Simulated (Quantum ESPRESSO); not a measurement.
# NaBi (P1) in Quantum ESPRESSO: convergence with k mesh

Aim: find how far k mesh must go before the results for NaBi settle, at PBE. This setting moves, with any that are tied to it; all else stays.

Everything below comes from runs of Quantum ESPRESSO 7.5. Logs are shortened: lines on timing, memory, paths and dates and some standing lists are left out, and cuts for length are marked.

### 1 The cell of the first run

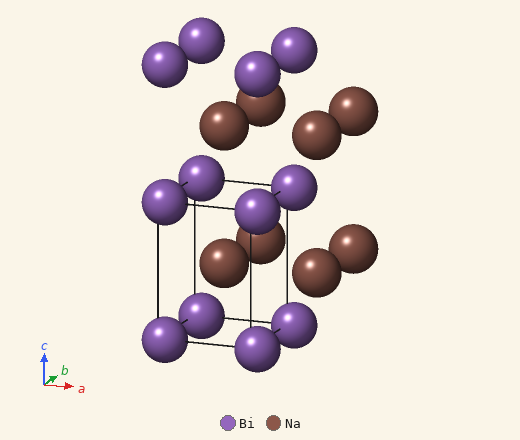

The structure, seen slightly off an axis (bismuth purple, sodium brown).

The cell comes from a database or a generator and needn't be the stable form of this composition.

The cell isn't the ideal one: atoms moved at random, drawn with an rms of 0.15 Å.

### 2 With k mesh 1 × 1 × 1

The input, pw.in:

```
&CONTROL
  calculation = 'scf'
  prefix = 'pwscf'
  outdir = './tmp'
  pseudo_dir = './pseudo'
  tprnfor = .true.
  tstress = .true.
  disk_io = 'nowf'
/
&SYSTEM
  ibrav = 0
  nat = 2
  ntyp = 2
  ecutwfc = 55
  ecutrho = 440
  nbnd = 19
  occupations = 'smearing'
  smearing = 'fd'
  degauss = 0.00999582
/
&ELECTRONS
  conv_thr = 4d-10
  electron_maxstep = 120
  mixing_beta = 0.5
/
ATOMIC_SPECIES
Bi   208.9804 Bi_pbe_v1.uspp.F.UPF
Na    22.9898 na_pbe_v1.5.uspp.F.UPF
CELL_PARAMETERS angstrom
   3.4052036200    0.0000000000    0.0000000000
   0.0000000000    3.4052036200    0.0000000000
   0.0000000000    0.0000000000    4.8671386200
ATOMIC_POSITIONS crystal
Bi     0.0660510000    0.0226760000   -0.0055960000
Na     0.5178500000    0.4996170000    0.4978580000
K_POINTS automatic
1 1 1 0 0 0
```

Potentials or basis: SSSP 1.3 efficiency PBE.

Run with:

```sh
$ OMP_NUM_THREADS=1 pw.x -in pw.in > pw.out
```

Wall time 12 s (1 thread of Arm Neoverse V2, shared host); peak memory 0.23 GiB.

Results:

```yaml
Free_energy: -3813.8920 eV
Pressure: 7.3 GPa
Largest_force: 0.139 eV/Å
```

### 3 With k mesh 2 × 2 × 2

Edit pw.in of step 2 so:

```diff
@@ -36,2 +36,2 @@
 K_POINTS automatic
-1 1 1 0 0 0
+2 2 2 0 0 0
```

Potentials or basis: SSSP 1.3 efficiency PBE.

Run with:

```sh
$ OMP_NUM_THREADS=1 pw.x -in pw.in > pw.out
```

Wall time 12 s (1 thread of Arm Neoverse V2, shared host); peak memory 0.24 GiB.

What came out:

| Property | Result |
| --- | --- |
| Free energy | -3819.4124 eV |
| Pressure | -1.7 GPa |
| Largest force | 0.134 eV/Å |
| Band gap on the k mesh | none (metal or under the smearing width) |

### 4 With k mesh 3 × 3 × 2

Edit pw.in of step 3 so:

```diff
@@ -36,2 +36,2 @@
 K_POINTS automatic
-2 2 2 0 0 0
+3 3 2 0 0 0
```

Run with:

```sh
$ OMP_NUM_THREADS=1 pw.x -in pw.in > pw.out
```

Wall time 12 s (1 thread of Arm Neoverse V2, shared host); peak memory 0.24 GiB.

What came out:

```yaml
Free_energy: -3818.8020 eV
Pressure: 1.5 GPa
Largest_force: 0.173 eV/Å
Band_gap_on_the_k_mesh: none (metal or under the smearing width)
```

### 5 With k mesh 4 × 4 × 3

Edit pw.in of step 4 so:

```diff
@@ -36,2 +36,2 @@
 K_POINTS automatic
-3 3 2 0 0 0
+4 4 3 0 0 0
```

Run with:

```sh
$ OMP_NUM_THREADS=1 pw.x -in pw.in > pw.out
```

Run time: 19 s. Hardware: 1 thread of Arm Neoverse V2, shared host; peak memory 0.25 GiB.

What came out:

```
Free energy            : -3818.3824 eV
Pressure               : 2.3 GPa
Largest force          : 0.158 eV/Å
Band gap on the k mesh : none (metal or under the smearing width)
```

### 6 With k mesh 5 × 5 × 4

Edit pw.in of step 5 so:

```diff
@@ -36,2 +36,2 @@
 K_POINTS automatic
-4 4 3 0 0 0
+5 5 4 0 0 0
```

Potentials or basis: SSSP 1.3 efficiency PBE.

Run with:

```sh
$ OMP_NUM_THREADS=1 pw.x -in pw.in > pw.out
```

Run time: 30 s. Hardware: 1 thread of Arm Neoverse V2, shared host; peak memory 0.27 GiB.

Results (log left out):

| Item | Value |
| --- | --- |
| Free energy | -3818.4831 eV |
| Pressure | 1.8 GPa |
| Largest force | 0.148 eV/Å |
| Band gap on the k mesh | none (metal or under the smearing width) |

### 7 With k mesh 6 × 6 × 4

Edit pw.in of step 6 so:

```diff
@@ -36,2 +36,2 @@
 K_POINTS automatic
-5 5 4 0 0 0
+6 6 4 0 0 0
```

Run with:

```sh
$ OMP_NUM_THREADS=1 pw.x -in pw.in > pw.out
```

Run time: 40 s. Hardware: 1 thread of Arm Neoverse V2, shared host; peak memory 0.29 GiB.

The run converged. Its results:

```
Free energy            : -3818.6480 eV
Pressure               : 1.1 GPa
Largest force          : 0.146 eV/Å
Band gap on the k mesh : none (metal or under the smearing width)
```

### 8 With k mesh 7 × 7 × 5

Edit pw.in of step 7 so:

```diff
@@ -36,2 +36,2 @@
 K_POINTS automatic
-6 6 4 0 0 0
+7 7 5 0 0 0
```

Run with:

```sh
$ OMP_NUM_THREADS=1 pw.x -in pw.in > pw.out
```

Wall time 60 s (1 thread of Arm Neoverse V2, shared host); peak memory 0.32 GiB.

The run converged. Its results:

| Property | Result |
| --- | --- |
| Free energy | -3818.6890 eV |
| Pressure | 1.0 GPa |
| Largest force | 0.154 eV/Å |
| Band gap on the k mesh | none (metal or under the smearing width) |

### 9 With k mesh 8 × 8 × 6

Edit pw.in of step 8 so:

```diff
@@ -36,2 +36,2 @@
 K_POINTS automatic
-7 7 5 0 0 0
+8 8 6 0 0 0
```

Potentials or basis: SSSP 1.3 efficiency PBE.

Run with:

```sh
$ OMP_NUM_THREADS=1 pw.x -in pw.in > pw.out
```

Wall time 93 s (1 thread of Arm Neoverse V2, shared host); peak memory 0.38 GiB.

Results (log left out):

```
Free energy            : -3818.6582 eV
Pressure               : 1.0 GPa
Largest force          : 0.153 eV/Å
Band gap on the k mesh : none (metal or under the smearing width)
```

### 10 With k mesh 10 × 10 × 7

Edit pw.in of step 9 so:

```diff
@@ -36,2 +36,2 @@
 K_POINTS automatic
-8 8 6 0 0 0
+10 10 7 0 0 0
```

Potentials or basis: SSSP 1.3 efficiency PBE.

Run with:

```sh
$ OMP_NUM_THREADS=1 pw.x -in pw.in > pw.out
```

pw.out:

```text
This program is part of the open-source Quantum ESPRESSO suite
     for quantum simulation of materials; please cite
[... 6 lines left out ...]
     --------------------
     sticks:   dense  smooth     PW     G-vecs:    dense   smooth      PW
     Sum        1457     725    221                59429    21023    3531

     Using Slab Decomposition

     bravais-lattice index     =            0
     lattice parameter (alat)  =       6.4349  a.u.
     unit-cell volume          =     380.8522 (a.u.)^3
     number of atoms/cell      =            2
     number of atomic types    =            2
     number of electrons       =        24.00
     number of Kohn-Sham states=           19
     kinetic-energy cutoff     =      55.0000  Ry
     charge density cutoff     =     440.0000  Ry
     scf convergence threshold =      4.0E-10
     mixing beta               =       0.5000
     number of iterations used =            8  plain     mixing
     Exchange-correlation=  SLA  PW   PBX  PBC
                           (   1   4   3   4   0   0   0)

     celldm(1)=   6.434902  celldm(2)=   0.000000  celldm(3)=   0.000000
     celldm(4)=   0.000000  celldm(5)=   0.000000  celldm(6)=   0.000000

     crystal axes: (cart. coord. in units of alat)
               a(1) = (   1.000000   0.000000   0.000000 )
               a(2) = (   0.000000   1.000000   0.000000 )
               a(3) = (   0.000000   0.000000   1.429324 )

     reciprocal axes: (cart. coord. in units 2 pi/alat)
               b(1) = (  1.000000  0.000000  0.000000 )
               b(2) = (  0.000000  1.000000  0.000000 )
               b(3) = (  0.000000  0.000000  0.699632 )

     PseudoPot. # 1 for Bi read from file:
     Bi_pbe_v1.uspp.F.UPF
     Pseudo is Ultrasoft + core correction, Zval = 15.0
     Generated by new atomic code, or converted to UPF format
     Using radial grid of  899 points,  6 beta functions with:
                l(1) =   0
                l(2) =   0
                l(3) =   1
                l(4) =   1
                l(5) =   2
                l(6) =   2
     Q(r) pseudized with  6 coefficients,  rinner =    1.000   1.000   1.000
                                                       1.000   1.000

     PseudoPot. # 2 for Na read from file:
     na_pbe_v1.5.uspp.F.UPF
     Pseudo is Ultrasoft, Zval =  9.0
     Generated by new atomic code, or converted to UPF format
     Using radial grid of  819 points,  5 beta functions with:
                l(1) =   0
                l(2) =   0
                l(3) =   1
                l(4) =   1
                l(5) =   2
     Q(r) pseudized with  8 coefficients,  rinner =    1.250   1.250   1.250
                                                       1.250   1.250

     atomic species   valence    mass     pseudopotential
     Bi               15.00   208.98040     Bi( 1.00)
     Na                9.00    22.98980     Na( 1.00)

     No symmetry found

   Cartesian axes

     site n.     atom                  positions (alat units)
         1        Bi     tau(   1) = (   0.0660510   0.0226760  -0.0079985  )
         2        Na     tau(   2) = (   0.5178500   0.4996170   0.7116003  )

     number of k points=   352  Fermi-Dirac smearing, width (Ry)=  0.0100

     Number of k-points >= 100: set verbosity='high' to print them.

     Dense  grid:    59429 G-vectors     FFT dimensions: (  45,  45,  64)

     Smooth grid:    21023 G-vectors     FFT dimensions: (  32,  32,  45)

     Check: negative core charge=   -0.000002

     Initial potential from superposition of free atoms

     starting charge      22.9937, renormalised to      24.0000

     negative rho (up, down):  4.267E-02 0.000E+00
     Starting wfcs are   14 randomized atomic wfcs +    5 random wfcs

     Self-consistent Calculation

     iteration #  1     ecut=    55.00 Ry     beta= 0.50
     Davidson diagonalization with overlap
     ethr =  1.00E-02,  avg # of iterations =  7.2

     negative rho (up, down):  4.157E-02 0.000E+00

     total energy              =    -280.56974769 Ry
     estimated scf accuracy    <       0.57802262 Ry

     iteration #  2     ecut=    55.00 Ry     beta= 0.50
     Davidson diagonalization with overlap
     ethr =  2.41E-03,  avg # of iterations =  2.0
[... 60 lines left out ...]
     iteration #  9     ecut=    55.00 Ry     beta= 0.50
     Davidson diagonalization with overlap
     ethr =  8.20E-12,  avg # of iterations =  2.1

     negative rho (up, down):  4.302E-02 0.000E+00

     End of self-consistent calculation

     Number of k-points >= 100: set verbosity='high' to print the bands.

     the Fermi energy is     7.5991 ev

!    total energy              =    -280.66534361 Ry
     estimated scf accuracy    <          8.9E-11 Ry
     smearing contrib. (-TS)   =      -0.00360932 Ry
     internal energy E=F+TS    =    -280.66173429 Ry

     The total energy is F=E-TS. E is the sum of the following terms:
     one-electron contribution =    -126.72408778 Ry
     hartree contribution      =      73.98471117 Ry
     xc contribution           =     -79.01855818 Ry
     ewald contribution        =    -148.90379949 Ry

     convergence has been achieved in   9 iterations

     negative rho (up, down):  4.302E-02 0.000E+00

     Forces acting on atoms (cartesian axes, Ry/au):

     atom    1 type  1   force =    -0.00518607   -0.00257968    0.00136243
     atom    2 type  2   force =     0.00518607    0.00257968   -0.00136243

     Total force =     0.008415     Total SCF correction =     0.000001

     Computing stress (Cartesian axis) and pressure

     negative rho (up, down):  4.302E-02 0.000E+00
          total   stress  (Ry/bohr**3)                   (kbar)     P=       11.79
   0.00008477   0.00000517  -0.00000267           12.47        0.76       -0.39
   0.00000517   0.00009131  -0.00000132            0.76       13.43       -0.19
  -0.00000267  -0.00000132   0.00006431           -0.39       -0.19        9.46

=------------------------------------------------------------------------------=
   JOB DONE.
=------------------------------------------------------------------------------=
```

Wall time 2.7 min (1 thread of Arm Neoverse V2, shared host); peak memory 0.5 GiB.

Results:

```
Free energy            : -3818.6465 eV
Pressure               : 1.2 GPa
Largest force          : 0.153 eV/Å
Band gap on the k mesh : none (metal or under the smearing width)
```

### 11 The series at a glance

| k mesh | energy less the tightest run, at zero smearing (meV/atom) | pressure (GPa) | largest force (eV/Å) | SCF cycles | CPU time (s) | peak memory (GiB) |
| --- | --- | --- | --- | --- | --- | --- |
| 1 × 1 × 1 | 2483.48 | 7.32 | 0.139 | 15 | 12 | 0.23 |
| 2 × 2 × 2 | -390.50 | -1.75 | 0.134 | 10 | 12 | 0.24 |
| 3 × 3 × 2 | -71.81 | 1.50 | 0.173 | 9 | 12 | 0.24 |
| 4 × 4 × 3 | 138.04 | 2.28 | 0.158 | 9 | 19 | 0.25 |
| 5 × 5 × 4 | 89.88 | 1.78 | 0.148 | 9 | 30 | 0.27 |
| 6 × 6 × 4 | -0.97 | 1.08 | 0.146 | 9 | 40 | 0.29 |
| 7 × 7 × 5 | -22.71 | 0.98 | 0.154 | 9 | 60 | 0.32 |
| 8 × 8 × 6 | -6.23 | 1.00 | 0.153 | 9 | 93 | 0.38 |
| 10 × 10 × 7 | 0.00 | 1.18 | 0.153 | 9 | 160 | 0.5 |

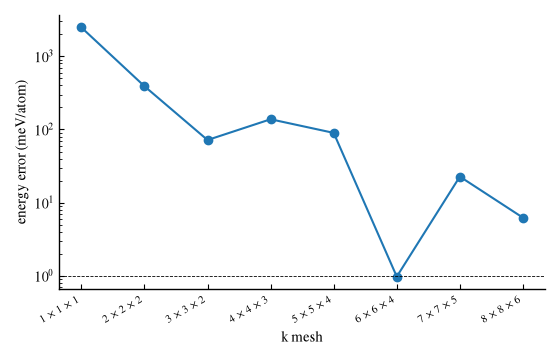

Size of the energy error against the tightest run, which is left out; errors under 0.01 meV/atom are drawn at 0.01, and the dashed line marks 1 meV/atom.

Against the tightest run, the largest force stays within 0.005 eV/Å from 7 × 7 × 5 on. Not settled before the last step: the energy (to 1 meV/atom), the pressure (to 0.1 GPa). Meshes of other sizes hit other points, so gaps and Fermi surfaces needn't settle smoothly. The tightest run that finished is the yardstick and may itself not be fully converged.

Caveats: spin-orbit coupling is left out, which moves the levels of the heavy elements.
